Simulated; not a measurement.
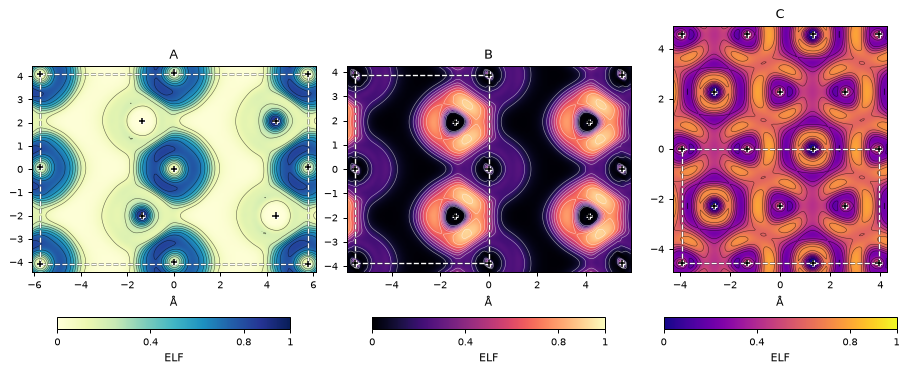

The ELF of 3 systems, each on a plane through atoms (crosses mark nuclei in the plane).

Computed with DFT PBE, scalar-relativistic, plane waves, PAW.

System 1: Si₂W, the (11̄0) plane of the conventional cell. Space group I4/mmm.

```
Si W
1.0
     3.22900    0.00000    0.00000
     0.00000    3.22900    0.00000
     0.00000    0.00000    7.86683
Si W
4 2
Direct
  0.00000 0.00000 0.33457
  0.50000 0.50000 0.83457
  0.00000 0.00000 0.66543
  0.50000 0.50000 0.16543
  0.00000 0.00000 0.00000
  0.50000 0.50000 0.50000
```

System 2: ZnCu₂SnSe₄, the (110) plane of the conventional cell. Space group I-4; a cell that goes back to a database of computed crystals (as listed there, or changed since), not necessarily the ambient phase; computed without spin polarisation.

System 3: GaP, the (011) plane of the conventional cell. Space group F-43m; a cell that goes back to a database of computed crystals (as listed there, or changed since), not necessarily the ambient phase.

Which map belongs to which system?

Panel A is system 2, ZnCu₂SnSe₄: the plane holds Zn, Cu and Se. Cu–Se (2.43 Å): the ELF is about 0.50 at the midpoint. Panel B is system 3, GaP: the plane holds Ga and P. Ga–P (2.38 Å): the ELF peaks at about 0.90 in the valence shell of P, 0.8 Å from its nucleus, and is about 0.75 at the midpoint. Panel C is system 1, Si₂W: the plane holds Si and W. Si–W (2.63 Å): the ELF peaks at about 0.75 in the valence shell of Si, 0.9 Å from its nucleus, and is about 0.45 at the midpoint.

Time and hardware: 3 timed runs behind this (PBE cell relaxation; inputs of 2 to 8 atoms) took 3.4 s to 17 min of wall time each, on 1 to 8 threads of various Intel Xeon processors. Launch command of the longest: `dft run input.yaml --threads 2 --pin off --max-ram 5120MiB --backend cpu --events-out ev --progress --plain --runs-dir out`. The hosts were shared, so the times are rough. The program was a development build.
